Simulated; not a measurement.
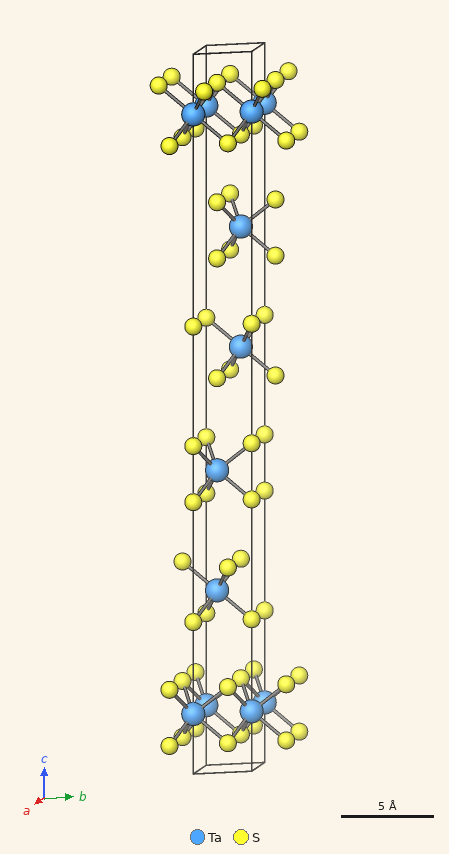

Ball-and-stick drawing of the structure, looking slightly off an axis. Atoms at the boundary of the conventional unit cell (the box) are drawn once for each face, edge or corner they touch. Some neighbours outside the box are added.

The lattice constants are a = 3.359 Å, b = 3.359 Å, c = 39.878 Å, α = 90.00°, β = 90.00°, γ = 120.00°.

Bond cut-offs: S–Ta up to 3.13 Å (cut-off distances).

The composition is TaS2.

Q: Give the crystal system and centring.

A: Rhombohedral (trigonal R) lattice; the crystal system is trigonal.

Q: Which space group does it belong to?

A: R3m (No. 160).

Q: What is S bonded to?

A: Three Ta in a trigonal pyramidal arrangement at about 2.5 Å.

The structure was taken from a structure listed in the Materials Project. Relaxation method: DFT PBE, scalar-relativistic, plane waves, PAW.

Cost: the PBE cell relaxation behind this (6 atoms in its input) took 15 min (wall time) on one thread of Arm Neoverse V1, with a peak memory of 0.8 GiB. The host was shared with other jobs. The program was a development build.
